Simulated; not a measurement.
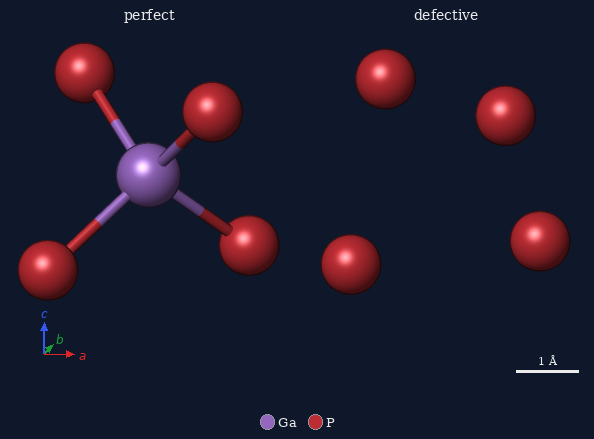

Left: perfect GaP. Right: the same region with one point defect, after relaxing the atoms in a supercell of 16 sites. A ball-and-stick model of the atoms within 3.3 Å of one point, seen slightly off an axis.

Computed with DFT PBE, scalar-relativistic, plane waves, PAW. Set-up: plane-wave cutoff 420 eV; k-point mesh 2 × 2 × 2; occupations gaussian; smearing width 0.01 eV; collinear spin. The cell is small and the k-mesh coarse, so the numbers are rough. A uniform background neutralises the charged cell. The axes drawn are those of the host's conventional cell.

Which defect is it?

A gallium atom is taken out (a vacancy).

The charge state of the cell is −2.

What does the relaxation do around it?

Around the empty Ga site the host had 4 P at 2.38 Å; after relaxation the nearest atoms are 4 P at 2.24 Å. Of the host's atoms, a phosphorus atom moves furthest from its site, by 0.14 Å.

Wall-clock times, where recorded: PBE single point (16 atoms), 1.6 s on 4 threads of Arm Neoverse V1; PBE relaxation (15 atoms), 12 s on 4 threads of virtual AMD Turin (Zen 5). This isn't a like-for-like benchmark. The machines were shared with other jobs. The program was a development build.
